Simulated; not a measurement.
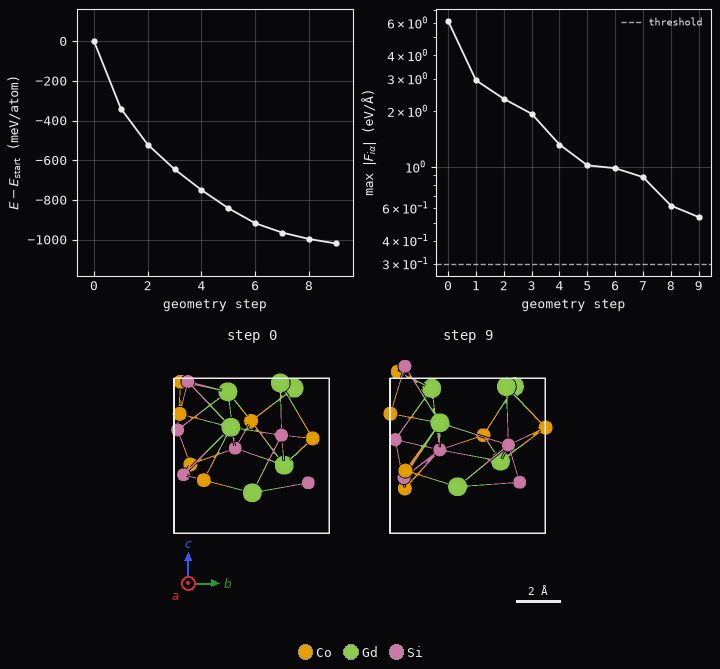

First and last geometry of a relaxation of an amorphous cell of composition GdCoSi (coarse preliminary run), with the history of the run. Style: ball-and-stick. Shown: the cell of the calculation, along the a axis.

The calculation used DFT PBEsol, scalar-relativistic, plane waves, PAW.

Input
```yaml
crystal:
  lattice:
    - [7.0687125231, 0.0, 0.0]
    - [0.0, 7.0687125231, 0.0]
    - [0.0, 0.0, 7.0687125231]
  atoms:
    - { symbol: Co, position: [0.276246354, 0.1051971564, 0.4439148446] }
    - { symbol: Co, position: [0.8018505801, 0.1918299904, 0.3430098216] }
    - { symbol: Co, position: [0.3686750378, 0.0430278029, 0.9765763009] }
    - { symbol: Co, position: [0.8309348112, 0.0362802894, 0.7695275595] }
    - { symbol: Co, position: [0.496192502, 0.8927873458, 0.611845869] }
    - { symbol: Co, position: [0.0071912476, 0.4963385685, 0.7243499073] }
    - { symbol: Gd, position: [0.6959324476, 0.3660375283, 0.6838356967], spin: 7.72 }
    - { symbol: Gd, position: [0.255730459, 0.7093325316, 0.4390500215], spin: 7.72 }
    - { symbol: Gd, position: [0.627354021, 0.6843084104, 0.9688774218], spin: 7.72 }
    - { symbol: Gd, position: [0.1821087431, 0.7732523742, 0.9349409485], spin: 7.72 }
    - { symbol: Gd, position: [0.8945974679, 0.5037557778, 0.2612205371], spin: 7.72 }
    - { symbol: Gd, position: [0.2535198612, 0.3468171132, 0.9122198666], spin: 7.72 }
    - { symbol: Si, position: [0.9303530265, 0.864497431, 0.3258062626] }
    - { symbol: Si, position: [0.3415840762, 0.3940082012, 0.5485756248] }
    - { symbol: Si, position: [0.6409726612, 0.0894403621, 0.9778510116] }
    - { symbol: Si, position: [0.1245977748, 0.0231314516, 0.6664981898] }
    - { symbol: Si, position: [0.6728764091, 0.6925948729, 0.6319677366] }
    - { symbol: Si, position: [0.5325513833, 0.0614363774, 0.3779857831] }
basis:
  ecutwfc: 420
kpoints:
  mp_grid: { grid: [1, 1, 1] }
hamiltonian:
  xc: pbesol
scf:
  occupations: { method: gaussian, width: 0.1 }
  lower_state_search: "off"
  convergence: { dr2_threshold: 0.0001 }
output:
  forces: true
  stress: false
  eigenvalues: true
  populations: true
magnetization:
  spin_polarized: true
relax:
  adjacent_minimum: "off"
  f_tol: 0.3
  max_steps: 10
```

Command:
```bash
dft run input.yaml --threads 8 --pin off --max-ram 14336MiB --backend cpu --events-out ev --progress --plain --runs-dir out
```

Did the run converge, and what did it change?

Answer. The relaxation stopped without meeting its thresholds, so the last structure isn't shown to be converged. It used up its limit of 10 steps. Over 9 geometry steps the energy falls by 1020 meV per atom. The largest force component goes from 6.1 to 0.54 eV/Å. Co1 moves most: 1.30 Å along [−2 0 −3]. Largest moves by element: Co 1.30 Å, Si 1.21 Å, Gd 0.86 Å. The cell stays as it was. Among the contacts that change: Gd12–Si15 4.719 → 3.136 Å, Co2–Si17 4.178 → 2.698 Å, Co1–Gd12 4.131 → 2.802 Å, Gd12–Si15 (another image) 3.321 → 4.645 Å. New bonds form, among them: Co1–Gd12 (4.13 → 2.80 Å), Co3–Gd9 (3.13 → 2.44 Å), Co4–Gd10 (3.31 → 2.76 Å), Co5–Gd7 (3.67 → 2.75 Å). Bonds break, among them: Co6–Gd12 (2.43 → 3.29 Å), Co6–Gd7 (2.40 → 3.29 Å). Bond angles that change, for instance: Gd10–Co3–Gd12 121.9° → 71.9°, Co2–Si18–Gd8 154.2° → 110.4°, Co2–Si15–Co4 115.5° → 157.5°. Cost: 36 s on 8 threads of Arm Neoverse V2 (shared host), peak memory 0.72 GiB.

| step | E − E(0), meV/atom | largest force component, eV/Å |
| --- | --- | --- |
| 0 | 0.00 | 6.1473 |
| 1 | -339.74 | 2.9377 |
| 2 | -521.16 | 2.3321 |
| 3 | -645.61 | 1.9361 |
| 4 | -750.00 | 1.3209 |
| 5 | -841.89 | 1.0199 |
| 6 | -917.42 | 0.9838 |
| 7 | -964.45 | 0.8805 |
| 8 | -996.97 | 0.6185 |
| 9 | -1019.50 | 0.5357 |

Limits of the set-up: the periodic images lie only 7.1 Å apart, so the values are limited by the cell's size.
